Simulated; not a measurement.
## Run report: HfB2, band-structure calculation

HfB2 (P6/mmm, 3 atoms in the cell), computed with DFT PBEsol, scalar-relativistic, plane waves, PAW, no spin polarisation.

The structure derives from an entry of the Crystallography Open Database. Figures and captions count atoms from 1; the log counts them from 0 in places.

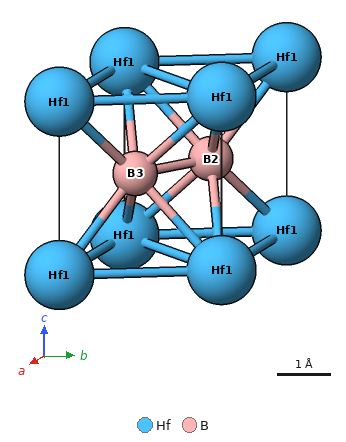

The input geometry (ball-and-stick view of the cell of the calculation, seen slightly off an axis; atoms are numbered from 1 in the order of the input). An atom can appear more than once, as a periodic image. Near neighbours in the periodic cell (some may lie outside the picture): Hf has 12 B at 2.50 Å and 6 Hf at 3.13 Å; B has 3 B at 1.81 Å and 6 Hf at 2.50 Å.

## The input
```yaml
crystal:
  lattice:
    - [3.127723106, 0.0, 0.0]
    - [-1.563861553, 2.7086876658, 0.0]
    - [0.0, 0.0, 3.4463367028]
  atoms:
    - { symbol: Hf, position: [0.0, 0.0, 0.0] }
    - { symbol: B, position: [0.3333333333, 0.6666666667, 0.5] }
    - { symbol: B, position: [0.6666666667, 0.3333333333, 0.5] }
basis:
  ecutwfc: 420
kpoints:
  mp_grid: { grid: [18, 18, 12] }
  band_path:
    path:
      - [[0.0, 0.0, 0.0], [0.5, 0.0, 0.0], [0.33333333, 0.33333333, 0.0], [0.0, 0.0, 0.0], [0.0, 0.0, 0.5], [0.5, 0.0, 0.5], [0.33333333, 0.33333333, 0.5], [0.0, 0.0, 0.5]]
      - [[0.5, 0.0, 0.5], [0.5, 0.0, 0.0]]
      - [[0.33333333, 0.33333333, 0.5], [0.33333333, 0.33333333, 0.0]]
    npoints: 14
hamiltonian:
  xc: pbesol
scf:
  occupations: { method: gaussian, width: 0.1 }
  n_extra_bands: 7
output:
  forces: true
  stress: true
  eigenvalues: true
  populations: true
  dos: { projected: true, de: 0.02, nscf_kmesh: { grid: [27, 27, 18] } }
  bader: true
  write_density: true
  write_potential: true
  elf: true
  volumetric_format: npy
```

Command:
```bash
dft run input.yaml --threads 1 --pin off --max-ram 2560MiB --backend cpu --events-out ev --progress --plain --runs-dir out
```

## Output
```
scf.n_extra_bands = 7 over 16 filled bands (N_el = 32.0): the run solves 23 bands
Engine: dft, aarch64-unknown-linux-gnu
Pseudopotentials: kind: paw
Pseudopotential: Hf, paw, valence charge 26, recommended cutoff 420 eV (normal), Hf.paw
Pseudopotential: B, paw, valence charge 3, recommended cutoff 420 eV (normal), B.paw
Functional definition: PBEsol
  exchange = pbesol_x
  correlation = pbesol_c
Crystal: 3 atoms, lattice volume = 29.197 Å³
Basis set: ecut = 420 eV, 563 PW (Γ), exchange–correlation on 48×48×48 points (8 copies of the dense FFT grid, shifted against one another)
Bands: 23, of which v1, the nominal top of the filled ones, is band 16 counted from 1 (15 counted from 0)
Symmetry: 24 space group operations
Space group: P6/mmm (ITA 191), of the structure as read, at distance tolerance 3.1e-5 Å
k-points: 259 of 3888
Non-local potential: Hf, projectors of the file, l = 0: 3, l = 1: 2, l = 2: 2, l = 3: 3
Non-local potential: B, projectors of the file, l = 0: 2, l = 1: 2, l = 2: 1
PAW form: soft (Blöchl's): semilocal exchange-correlation on the pseudo side does not see the compensation charge
PAW frozen core: Hf, regenerated for the run's functional, and the local potential with it (the file was generated under x = pbe(κ = 0.804, μ = 0.2195149727645171), c = pbe(β = 0.06672455060314922))
PAW frozen core: B, regenerated for the run's functional, and the local potential with it (the file was generated under x = pbe(κ = 0.804, μ = 0.2195149727645171), c = pbe(β = 0.06672455060314922))
PAW one-centre angular grid: Hf, 590 points (default); XC on 64 Gauss nodes
PAW one-centre angular grid: B, 110 points (default); XC on 64 Gauss nodes
Initial density: superposition of atomic densities (neutral atoms: chi_scale 0, normalization atom), corrected by the library's trained network
Initial wavefunctions: pseudopotential atomic-orbital guess
Functional: x = pbesol(κ = 0.804, μ = 0.12345679012345678), c = pbesol(β = 0.046)
SCF iter   1: F=—  HF=-15906.611863 eV  |F-HF|=—  |Δ(HF+E_count)|=         —  Δρ=5.75e-3  dr2=1.65e-2  ethr=1.77e-3  ⟨swp⟩=4.8  Hψ=23707  notcnv=0  defer=44
preconditioner: auto → none  [metal: Δε(μ)=0.090 eV  Ē_g=19.426 eV  σ=0.100 eV  W_gap=0.47  n_scr=8 (ndim 8)  ℏωp=37.6 eV  f_vac=0.000  D(μ)=0.19/eV (n_scr^D=0)  sad-step TF]
SCF iter   2: F=—  HF=-15906.609665 eV  |F-HF|=—  |Δ(HF+E_count)|=   2.20e-3  Δρ=4.33e-3  dr2=1.08e-2  ethr=5.14e-5  ⟨swp⟩=1.2  Hψ=8090  notcnv=0  defer=75
SCF iter   3: F=—  HF=-15906.607053 eV  |F-HF|=—  |Δ(HF+E_count)|=   2.61e-3  Δρ=1.72e-3  dr2=4.70e-4  ethr=3.38e-5  ⟨swp⟩=2.0  Hψ=8564  notcnv=0  defer=75
SCF iter   4: F=—  HF=-15906.606259 eV  |F-HF|=—  |Δ(HF+E_count)|=   7.94e-4  Δρ=3.44e-4  dr2=1.61e-5  ethr=1.47e-6  ⟨swp⟩=2.0  Hψ=9611  notcnv=0  defer=75
SCF iter   5: F=—  HF=-15906.606263 eV  |F-HF|=—  |Δ(HF+E_count)|=   3.32e-6  Δρ=4.53e-5  dr2=5.48e-7  ethr=5.04e-8  ⟨swp⟩=2.7  Hψ=9331  notcnv=0  defer=75
SCF iter   6: F=-15906.606263 eV  HF=-15906.606263 eV  |F-HF|=3.48e-9  |Δ(HF+E_count)|=   1.47e-7  Δρ=8.49e-6  dr2=1.02e-8  ethr=3.13e-10  ⟨swp⟩=11.2  Hψ=41051  notcnv=0
SCF 1 converged in 6 iterations: F = -15906.606263 eV  dr2 = 1.02e-8
  Residual-converged pass: ⟨swp⟩=1.0  Hψ=7002  notcnv=0  max |occ|·‖R‖ = 7.1e-9 eV (tolerance 1.0e-8 eV)  dr2=1.02e-8  dr2_onsite=4.26e-9  max |Δocc| = 2.2e-10
  greatest PAW one-centre occupation: 0.998 electrons in one spin orbital (limit 2), on the Hf atom at site 0 (counted from 0), in its partial waves of l = 3
```

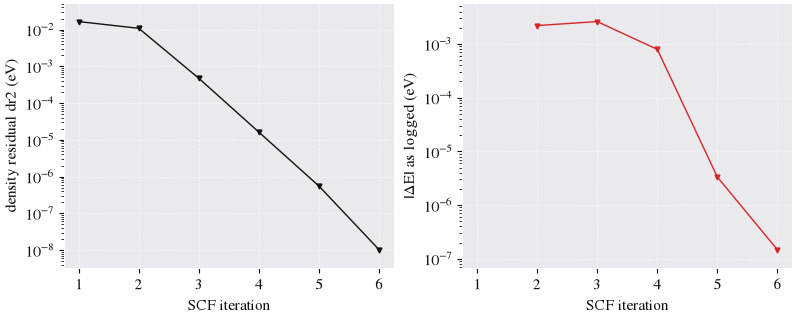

Convergence of the self-consistent field: density residual dr2 and size of the energy change against the SCF iteration. The residual falls at every step.

```
NSCF: frozen V_eff on 129 k-points
NSCF: frozen V_eff on 750 k-points
SCF converged after 6 iterations
Free energy (F): -15906.606263 eV
Harris-Foulkes:  -15906.606263 eV  (|F-HF|=3.48e-9)
Internal energy: -15906.605232 eV  (E = F + TS)
E sigma→0 (E₀):  -15906.605747 eV
Entropy (-TS):   -0.001031 eV (-0.344 meV/atom)
Fermi energy:    20.820538 eV
--- Per-component energies (eV) ---
  E_band       = 138.492512
  E_kinetic    = 527.562588
  E_local      = -5235.063480  (includes V_loc(G=0)·N_el)
  E_nonlocal   = -1215.974269
  E_hartree    = 2498.075551
  E_xc         = -365.020519
  E_vxc        = -346.710690  (∫ρ·V_xc dr)
  E_paw        = -6959.040431  (= ΣΔE_a)
  E_vpaw       = 1412.531211  (= ΣTr[D̂ρ^β])
  E_aug_tail   = -0.000007  (compensation charges beyond the density's cutoff)
  E_ewald      = -5158.425178
  E_core_change = 1.280513  (= ΣΔE_core)
  E_smearing   = -0.001031  (= −TS)
  E_closure    = 0.000000  (closes the sum)
  Σ components = -15906.606263   (vs F -15906.606263, Δ=0.00e0)
--- Forces (eV/Å), atoms counted from 1 ---
  atom   1  Hf     0.00000000    -0.00000000     0.00000000
  atom   2  B      0.00000000     0.00000000    -0.00000000
  atom   3  B     -0.00000000    -0.00000000     0.00000000
  max |Σ_I F_I| component: 1.85e-17 eV/Å
--- Stress (GPa, compression-positive) ---
       -0.036986       0.000000      -0.000000
        0.000000      -0.036986      -0.000000
       -0.000000      -0.000000      -0.033916
  P = ⅓ Tr σ = -0.0360 GPa (-0.360 kbar)
--- Band table (eV; the first three rows and the last of 259) ---
  k-point 0: bands = ["-40.9138", "-9.8040", "-9.3004", "-9.3004", "6.9369", "9.1049", "9.1245", "9.1379", "9.1379", "9.1417", "9.1417", "9.2402", "17.6843", "17.7685", "17.7685", "18.1025", "24.7983", "24.7983", "25.5265", "25.5265", "25.8020", "25.8020", "25.8939"]
  k-point 1: bands = ["-40.9132", "-9.8254", "-9.2989", "-9.2989", "7.0519", "9.1036", "9.1244", "9.1395", "9.1395", "9.1400", "9.1400", "9.2402", "16.8099", "17.8424", "17.8424", "18.9373", "23.9427", "23.9427", "25.2767", "25.2767", "25.8947", "26.8328", "26.8328"]
  k-point 2: bands = ["-40.9117", "-9.8832", "-9.2946", "-9.2946", "7.3848", "9.1006", "9.1244", "9.1356", "9.1356", "9.1438", "9.1438", "9.2402", "15.7212", "18.0610", "18.0610", "19.9338", "22.9177", "22.9177", "24.6222", "24.6222", "25.8970", "28.3737", "28.3737"]
  k-point 258: bands = ["-40.8473", "-9.9012", "-9.8181", "-9.8181", "9.1136", "9.1136", "9.1327", "9.1357", "9.1357", "9.1552", "9.2133", "11.6016", "11.6016", "15.2598", "17.5704", "17.5704", "25.3420", "26.2143", "27.8575", "27.8575", "28.2574", "28.2574", "30.3744"]
--- Löwdin populations: 3 sites ---
  site symbol       q [e]
     0     Hf     25.3391
     1      B      3.3162
     2      B      3.3162
  spilling = 0.000890 (of n_electrons = 32.000000)
--- Bader charges: 3 sites ---
  site symbol  charge [e]  shift [e]
     0     Hf      1.5464     0.0011
     1      B     -0.7732     0.0005
     2      B     -0.7731     0.0005
  estimated error of the sums over rays = 4.8e-4 e
```

## File bader_charges.tsv
```
# site	symbol	x_ang	y_ang	z_ang	partial_charge_e	electrons	volume_ang3	relative_density_drop	shared_charge_e	partial_wave_shift_e
# quadrature_error_electrons = 4.8e-4
0	Hf	0.0000	0.0000	0.0000	1.54638	70.45362	11.71	-	1.54638	0.00107
1	B	0.0000	1.8058	1.7232	-0.77323	5.77323	8.74	-	-0.77323	0.00054
2	B	1.5639	0.9029	1.7232	-0.77315	5.77315	8.74	-	-0.77315	0.00054
```

## File populations.tsv
```
# site	symbol	l	j	q
# orbitals = lowdin
# n_electrons = 32.000000
# spilling = 0.000890
0	Hf	0_5S	-	1.933556
0	Hf	0_6S	-	0.349246
0	Hf	1_5P	-	5.981897
0	Hf	2_5D	-	3.087126
0	Hf	3_4F	-	13.987274
1	B	0_2S	-	0.688905
1	B	1_2P	-	2.627306
2	B	0_2S	-	0.688905
2	B	1_2P	-	2.627306
```

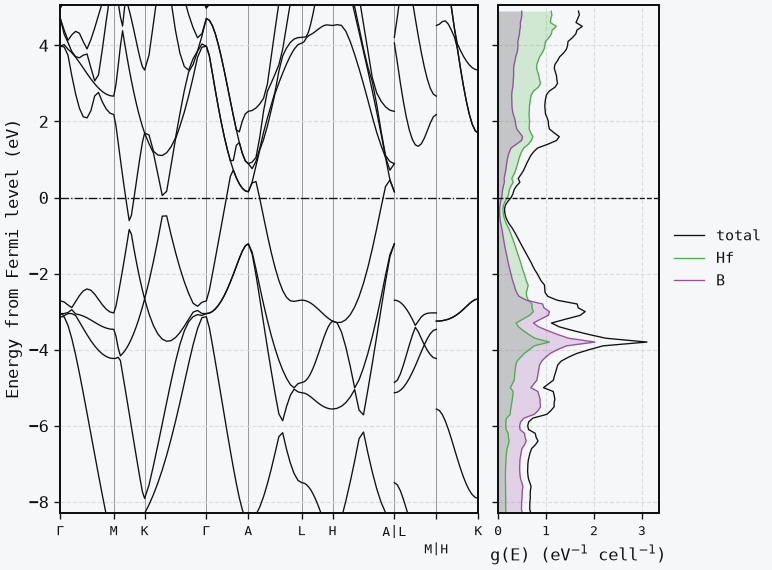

Band structure along Γ–M–K–Γ–A–L–H–A|L–M|H–K and density of states (projected on Löwdin-orthogonalised atomic shells), with energies from the Fermi level. Bands cross the Fermi level: a metal at this level of theory.

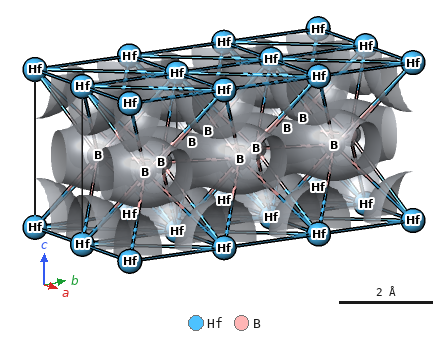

Isosurface of the valence pseudo-density at 0.5 e/Å³ (grey), seen slightly off an axis. Sticks mark near contacts. The outline is the cell set on symmetry axes. At this value the density is joined into sheets; it holds about 80 % of the electrons treated as valence (semicore included). It is pinched off along the Hf–B (2.50 Å) and Hf–Hf (3.13 Å) contacts. On the grid the lowest density along these lines, outside the cores, is 0.75 e/Å³ (B–B, 1.81 Å), 0.34 e/Å³ (Hf–B, 2.50 Å) and 0.21 e/Å³ (Hf–Hf, 3.13 Å). The plotted fields are those of the smooth pseudo-waves, so they aren't physical inside the PAW spheres.

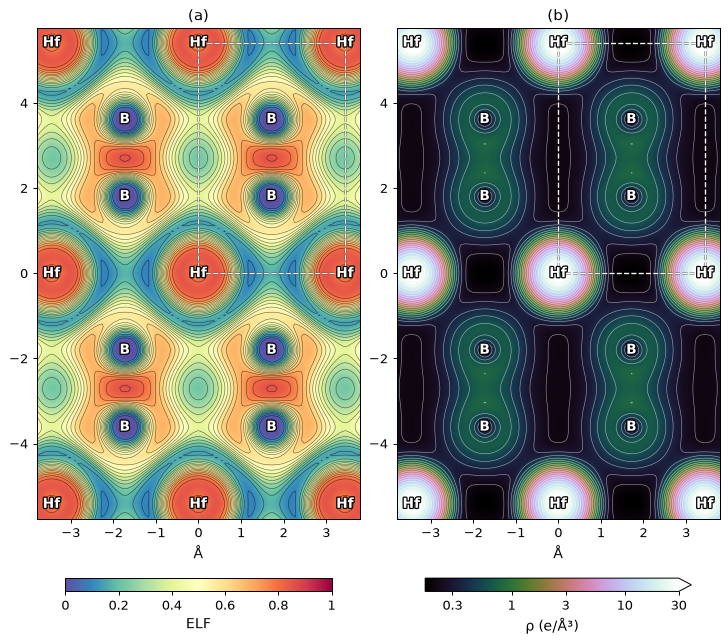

(a) electron localisation function; (b) valence charge density (pseudo) on the (110) plane of the conventional cell. The section cuts through Hf and B sites. B–B (1.81 Å): the density is about 0.75 e/Å³ at the midpoint, a local maximum along the line; the ELF peaks at about 0.85 between the atoms (localised, shared-pair bonding). Hf–B (2.50 Å): ρ at the midpoint is about 0.34 e/Å³; the ELF is about 0.20 at the midpoint (a polar contact without a shared pair, in a metal). Away from the nuclei the density in this plane falls to 0.17 e/Å³ at its lowest. The strong features right at Hf lie inside the PAW spheres (semicore, d or f shells) and say nothing about bonding.

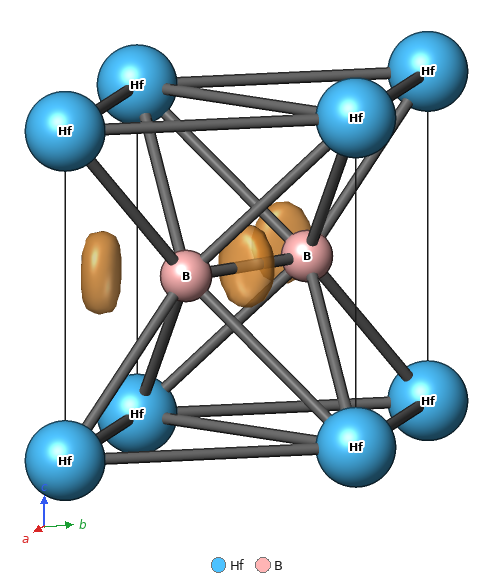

Isosurface of the ELF at 0.8 (orange), seen slightly off an axis. Only the valence region is drawn (cores and ρ < 0.01 e/Å³ removed). Sticks mark near contacts. The outline is the cell set on symmetry axes. Values along some short contacts: B–B (1.81 Å): the ELF peaks at about 0.85 between the atoms (a covalent bond). Hf–B (2.50 Å): the ELF is about 0.20 at the midpoint; no shared pair; the contact is polar.

## Key numbers

- outcome: converged
- space group (tolerance 0.01 Å): P6/mmm (191)
- electrons treated: 32
- free energy: −15906.6063 eV
- Fermi energy: 20.821 eV
- gap on the k-point mesh: none (metallic)
- pressure: −0.04 GPa
- largest force (length of the vector): under 0.001 eV/Å
- hardware: 1 thread of Arm Neoverse V1, 24 GiB of memory available, shared host
- wall time: 44 s
- peak memory: 0.53 GiB

## Remarks

Spin–orbit coupling is left out, which matters for Hf.
